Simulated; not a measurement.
# BaTiO$_{3}$: one change and its effect

System: BaTiO$_{3}$ (Amm2, 10 atoms in the cell).
Method of run A: DFT, PBE, plane waves, PAW, Ueff = 6 eV on Ti d, no spin polarisation.

The structure derives from a Materials Project entry. Text and figures count atoms from 1; the logs count them from 0 in places.

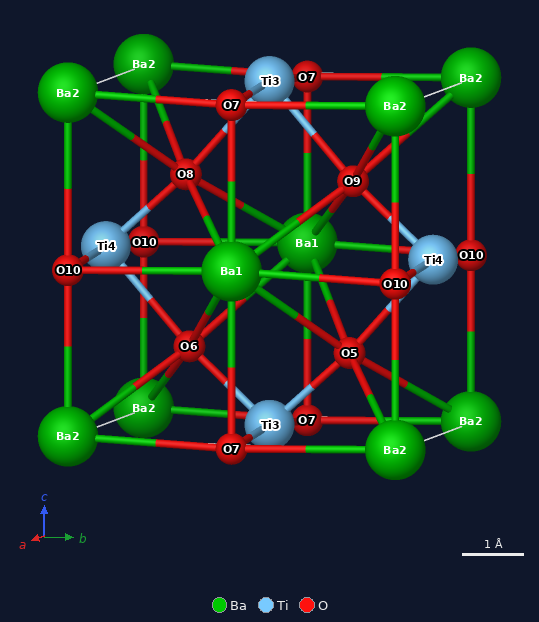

Figure 1. The input geometry (ball-and-stick view of the cell of the calculation, seen slightly off an axis; atoms are numbered from 1 in the order of the input). An atom can appear more than once, as a periodic image.

### Input file, run A
```yaml
crystal:
  lattice:
    - [4.0071819477, 0.0, 0.0]
    - [0.0, 5.7471900656, 0.0]
    - [0.0, 0.0, 5.7739625045]
  atoms:
    - { symbol: Ba, position: [0.0, 0.5, 0.5048291909] }
    - { symbol: Ba, position: [0.0, 0.0, 0.0048291909] }
    - { symbol: Ti, position: [0.5, 0.5, 0.0166595134] }
    - { symbol: Ti, position: [0.5, 0.0, 0.5166595134] }
    - { symbol: O, position: [0.5, 0.7445768158, 0.2350938298] }
    - { symbol: O, position: [0.5, 0.2554231842, 0.2350938298] }
    - { symbol: O, position: [0.0, 0.5, 0.988223636] }
    - { symbol: O, position: [0.5, 0.2445768158, 0.7350938298] }
    - { symbol: O, position: [0.5, 0.7554231842, 0.7350938298] }
    - { symbol: O, position: [0.0, 0.0, 0.488223636] }
basis:
  ecutwfc: 420
kpoints:
  mp_grid: { grid: [6, 4, 4] }
hamiltonian:
  xc: pbe
  hubbard: { sites: [{ species: Ti, l: d, u_eff: 6.0 }], double_counting: fll }
scf:
  occupations: { method: gaussian, width: 0.02 }
output:
  forces: true
  eigenvalues: true
  stress: true
```

Command:
```bash
dft run input.yaml --threads 1 --pin off --max-ram 2560MiB --backend cpu --events-out ev --progress --plain --runs-dir out
```

Hardware: 1 thread of Arm Neoverse V2, 24 GiB of memory available, shared host.

### Output, shortened to warnings, some set-up lines, iterations and results (run A)
```
Basis set: ecut = 420 eV, 2633 PW (Γ), exchange–correlation on 54×80×80 points (8 copies of the dense FFT grid, shifted against one another)
Symmetry: 8 space group operations
k-points: 36 of 96 (time reversal used)
Initial density: superposition of atomic densities (chi_scale 0.1, normalization cell, long waves of neutral atoms under a Hubbard term (reshape's long-wave potential 0.00 eV rms, cloud 2.81 Å wide))
[...]
SCF iter   1: F=—  HF=-20310.876684 eV  |F-HF|=—  |Δ(HF+E_count)|=         —  Δρ=6.50e-2  dr2=8.52e0  ethr=3.10e-3  ⟨swp⟩=8.1  Hψ=8425  notcnv=0
SCF iter   2: F=—  HF=-20309.144509 eV  |F-HF|=—  |Δ(HF+E_count)|=    1.73e0  Δρ=3.37e-2  dr2=1.48e0  ethr=3.10e-3  ⟨swp⟩=4.2  Hψ=4199  notcnv=0  defer=106
SCF iter   3: F=—  HF=-20308.953337 eV  |F-HF|=—  |Δ(HF+E_count)|=   1.91e-1  Δρ=1.44e-2  dr2=3.46e-1  ethr=1.85e-3  ⟨swp⟩=2.8  Hψ=2840  notcnv=0  defer=106
SCF iter   4: F=—  HF=-20308.949708 eV  |F-HF|=—  |Δ(HF+E_count)|=   3.63e-3  Δρ=8.04e-3  dr2=7.58e-2  ethr=4.33e-4  ⟨swp⟩=3.0  Hψ=3114  notcnv=0  defer=103
SCF iter   5: F=—  HF=-20308.950262 eV  |F-HF|=—  |Δ(HF+E_count)|=   5.54e-4  Δρ=2.01e-3  dr2=5.77e-3  ethr=9.47e-5  ⟨swp⟩=3.7  Hψ=3705  notcnv=0  defer=82
SCF iter   6: F=—  HF=-20308.951107 eV  |F-HF|=—  |Δ(HF+E_count)|=   8.45e-4  Δρ=6.99e-4  dr2=5.38e-4  ethr=7.21e-6  ⟨swp⟩=2.1  Hψ=3298  notcnv=0  defer=82
SCF iter   7: F=—  HF=-20308.951181 eV  |F-HF|=—  |Δ(HF+E_count)|=   7.44e-5  Δρ=3.28e-4  dr2=1.37e-4  ethr=6.73e-7  ⟨swp⟩=2.0  Hψ=2861  notcnv=0  defer=82
SCF iter   8: F=—  HF=-20308.951180 eV  |F-HF|=—  |Δ(HF+E_count)|=   1.58e-6  Δρ=5.93e-5  dr2=3.17e-6  ethr=1.71e-7  ⟨swp⟩=2.0  Hψ=2579  notcnv=0  defer=82
SCF iter   9: F=—  HF=-20308.951187 eV  |F-HF|=—  |Δ(HF+E_count)|=   7.48e-6  Δρ=1.70e-5  dr2=5.26e-7  ethr=3.96e-9  ⟨swp⟩=2.0  Hψ=3083  notcnv=0  defer=82
SCF iter  10: F=-20308.951187 eV  HF=-20308.951187 eV  |F-HF|=7.87e-9  |Δ(HF+E_count)|=   1.48e-7  Δρ=2.03e-6  dr2=6.57e-9  ethr=1.25e-10  ⟨swp⟩=14.7  Hψ=9842  notcnv=0
SCF 1 converged in 10 iterations: F = -20308.951187 eV  dr2 = 6.57e-9
SCF converged after 10 iterations
Free energy (F): -20308.951187 eV
Harris-Foulkes:  -20308.951187 eV  (|F-HF|=7.87e-9)
Internal energy: -20308.951187 eV  (E = F + TS)
E sigma→0 (E₀):  -20308.951187 eV
Fermi energy:    11.463179 eV
--- Per-component energies (eV) ---
  E_band       = -327.650985
  E_kinetic    = 1935.503914
  E_local      = -4295.017827  (includes V_loc(G=0)·N_el)
  E_nonlocal   = 402.759945
  E_hartree    = 1663.929740
  E_xc         = -982.583280
  E_vxc        = -1091.638981  (∫ρ·V_xc dr)
  E_hubbard    = 9.739487  (on-site DFT+U / exact-exchange correction)
  E_vhub       = 6.872532  (the Hubbard potential's part of the band-sum identity)
  E_paw        = -13486.572492  (= ΣΔE_a)
  E_vpaw       = -614.002904  (= ΣTr[D̂ρ^β])
  E_aug_tail   = 0.014882  (compensation charges beyond the density's cutoff)
  E_ewald      = -5556.725557
  E_smearing   = -0.000000  (= −TS)
  E_closure    = -0.000000  (closes the sum)
  Σ components = -20308.951187   (vs F -20308.951187, Δ=0.00e0)
--- Forces (eV/Å), atoms counted from 1 ---
  atom   1  Ba     0.00000000    -0.00000000     0.00955343
  atom   2  Ba     0.00000000    -0.00000000     0.00955343
  atom   3  Ti    -0.00000000     0.00000000    -0.21874946
  atom   4  Ti    -0.00000000     0.00000000    -0.21874946
  atom   5  O     -0.00000000     0.08546680     0.09708249
  atom   6  O      0.00000000    -0.08546680     0.09708249
  atom   7  O      0.00000000     0.00000000     0.01502233
  atom   8  O     -0.00000000     0.08546680     0.09708249
  atom   9  O      0.00000000    -0.08546680     0.09708249
  atom  10  O      0.00000000     0.00000000     0.01502233
  max |Σ_I F_I| component: 1.74e-5 eV/Å
--- Stress (GPa, compression-positive) ---
        0.747368       0.000000       0.000000
        0.000000       0.799441       0.000000
        0.000000       0.000000       0.749622
  P = ⅓ Tr σ = 0.7655 GPa (7.655 kbar)
Occupation matrices written to [file]
```

For run B the input was changed thus:
```diff
-  hubbard: { sites: [{ species: Ti, l: d, u_eff: 6.0 }], double_counting: fll }
+  hubbard: { sites: [{ species: Ti, l: d, u_eff: 4.0 }] }
```

How does run B compare with run A?

The total energies belong to different models, so their difference says nothing on which is more stable or more accurate. The gap on the mesh goes from 2.79 to 2.52 eV. The pressure goes from 0.77 to 0.01 GPa. The largest force goes from 0.219 to 0.002 eV/Å. U penalises partly filled orbitals: filled states of the shell move down and empty ones up, so the larger U gives the wider gap. The number of SCF iterations is the same.

### Output, shortened to warnings, some set-up lines, iterations and results (run B)
```
Basis set: ecut = 420 eV, 2633 PW (Γ), exchange–correlation on 54×80×80 points (8 copies of the dense FFT grid, shifted against one another)
Symmetry: 8 space group operations
k-points: 36 of 96 (time reversal used)
Initial density: superposition of atomic densities (chi_scale 0.1, normalization cell, long waves of neutral atoms under a Hubbard term (reshape's long-wave potential 0.00 eV rms, cloud 2.81 Å wide))
[...]
SCF iter   1: F=—  HF=-20313.661271 eV  |F-HF|=—  |Δ(HF+E_count)|=         —  Δρ=5.89e-2  dr2=6.65e0  ethr=3.10e-3  ⟨swp⟩=7.6  Hψ=8175  notcnv=0
SCF iter   2: F=—  HF=-20312.422698 eV  |F-HF|=—  |Δ(HF+E_count)|=    1.24e0  Δρ=3.16e-2  dr2=1.25e0  ethr=3.10e-3  ⟨swp⟩=3.3  Hψ=4188  notcnv=0  defer=106
SCF iter   3: F=—  HF=-20312.287906 eV  |F-HF|=—  |Δ(HF+E_count)|=   1.35e-1  Δρ=1.50e-2  dr2=3.88e-1  ethr=1.56e-3  ⟨swp⟩=2.5  Hψ=2718  notcnv=0  defer=106
SCF iter   4: F=—  HF=-20312.260102 eV  |F-HF|=—  |Δ(HF+E_count)|=   2.78e-2  Δρ=7.12e-3  dr2=6.23e-2  ethr=4.85e-4  ⟨swp⟩=3.0  Hψ=3062  notcnv=0  defer=107
SCF iter   5: F=—  HF=-20312.260703 eV  |F-HF|=—  |Δ(HF+E_count)|=   6.02e-4  Δρ=1.67e-3  dr2=3.50e-3  ethr=7.79e-5  ⟨swp⟩=3.2  Hψ=3246  notcnv=0  defer=99
SCF iter   6: F=—  HF=-20312.262169 eV  |F-HF|=—  |Δ(HF+E_count)|=   1.47e-3  Δρ=6.39e-4  dr2=4.43e-4  ethr=4.38e-6  ⟨swp⟩=2.0  Hψ=3371  notcnv=0  defer=99
SCF iter   7: F=—  HF=-20312.262244 eV  |F-HF|=—  |Δ(HF+E_count)|=   7.48e-5  Δρ=2.82e-4  dr2=9.82e-5  ethr=5.54e-7  ⟨swp⟩=2.0  Hψ=2770  notcnv=0  defer=99
SCF iter   8: F=—  HF=-20312.262252 eV  |F-HF|=—  |Δ(HF+E_count)|=   8.04e-6  Δρ=5.17e-5  dr2=2.58e-6  ethr=1.23e-7  ⟨swp⟩=2.2  Hψ=2587  notcnv=0  defer=94
SCF iter   9: F=—  HF=-20312.262256 eV  |F-HF|=—  |Δ(HF+E_count)|=   3.58e-6  Δρ=1.42e-5  dr2=3.90e-7  ethr=3.22e-9  ⟨swp⟩=2.0  Hψ=3098  notcnv=0  defer=94
SCF iter  10: F=-20312.262256 eV  HF=-20312.262256 eV  |F-HF|=4.07e-10  |Δ(HF+E_count)|=   1.43e-7  Δρ=2.23e-6  dr2=7.25e-9  ethr=1.25e-10  ⟨swp⟩=14.0  Hψ=9144  notcnv=0
SCF 1 converged in 10 iterations: F = -20312.262256 eV  dr2 = 7.25e-9
SCF converged after 10 iterations
Free energy (F): -20312.262256 eV
Harris-Foulkes:  -20312.262256 eV  (|F-HF|=4.07e-10)
Internal energy: -20312.262256 eV  (E = F + TS)
E sigma→0 (E₀):  -20312.262256 eV
Fermi energy:    11.237416 eV
--- Per-component energies (eV) ---
  E_band       = -324.867906
  E_kinetic    = 1935.444980
  E_local      = -4302.075817  (includes V_loc(G=0)·N_el)
  E_nonlocal   = 404.268151
  E_hartree    = 1669.605771
  E_xc         = -982.204919
  E_vxc        = -1091.161164  (∫ρ·V_xc dr)
  E_hubbard    = 6.746592  (on-site DFT+U / exact-exchange correction)
  E_vhub       = 4.706786  (the Hubbard potential's part of the band-sum identity)
  E_paw        = -13487.336304  (= ΣΔE_a)
  E_vpaw       = -615.278040  (= ΣTr[D̂ρ^β])
  E_aug_tail   = 0.014845  (compensation charges beyond the density's cutoff)
  E_ewald      = -5556.725557
  E_smearing   = -0.000000  (= −TS)
  E_closure    = -0.000000  (closes the sum)
  Σ components = -20312.262256   (vs F -20312.262256, Δ=0.00e0)
--- Forces (eV/Å), atoms counted from 1 ---
  atom   1  Ba     0.00000000     0.00000000    -0.00089604
  atom   2  Ba     0.00000000     0.00000000    -0.00089604
  atom   3  Ti    -0.00000000     0.00000000    -0.00142755
  atom   4  Ti    -0.00000000     0.00000000    -0.00142755
  atom   5  O      0.00000000    -0.00174028     0.00044875
  atom   6  O      0.00000000     0.00174028     0.00044875
  atom   7  O     -0.00000000     0.00000000     0.00142157
  atom   8  O      0.00000000    -0.00174028     0.00044875
  atom   9  O      0.00000000     0.00174028     0.00044875
  atom  10  O     -0.00000000     0.00000000     0.00142157
  max |Σ_I F_I| component: 9.05e-6 eV/Å
--- Stress (GPa, compression-positive) ---
        0.010113       0.000000       0.000000
        0.000000       0.012545       0.000000
        0.000000       0.000000       0.014024
  P = ⅓ Tr σ = 0.0122 GPa (0.122 kbar)
Occupation matrices written to [file]
```

### The two runs side by side

| quantity | run A | run B |
| --- | --- | --- |
| outcome | converged | converged |
| free energy per atom (eV) | −2030.8951 | −2031.2262 |
| gap on the mesh (eV) | 2.79 | 2.52 |
| pressure (GPa) | 0.77 | 0.01 |
| largest force (eV/Å) | 0.219 | 0.002 |
| SCF iterations | 10 | 10 |
| irreducible k-points | 36 | 36 |
| plane waves at Γ | 2633 | 2633 |
| wall time (shared host) | 35 s | 33 s |
